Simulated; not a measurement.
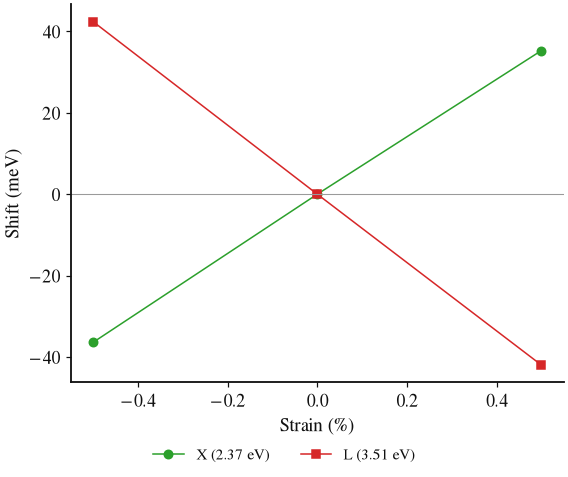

Shifts of the lowest conduction level at the points named, against the centre of the valence top at Γ (unstrained energies in the legend). The lowest empty level at Γ is degenerate or close to the next one, and isn't followed.

System: zincblende BeTe, space group F-43m, 2 atoms in the primitive cell, in a cell relaxed beforehand; cubic a = 5.657 Å. Here all lengths are changed by ±0.5 %, and the atoms are carried along without relaxing. Level of theory: r2SCAN, built-in PAW set, no spin polarisation, no spin-orbit coupling, 8×8×8 k mesh, 500 eV cutoff, fixed occupations.

Question: How fast does each conduction level move?

Answer: For each 1 % of strain: +72 meV at X and −84 meV at L. Over dlnV = 3 % that gives deformation potentials of +2.4 eV at X and −2.8 eV at L, against the valence top.

Spin-orbit coupling is left out, which matters for Te. The PAW data sets were made with another functional. LDA, GGA and most meta-GGA functionals understate gaps.

Time and hardware: 3 timed runs behind this (inputs of 2 atoms) needed 3.6 s of wall time each, on one thread of Intel Xeon Platinum 8488C (Sapphire Rapids). The hosts were shared, so the times are rough. The program was a development build.
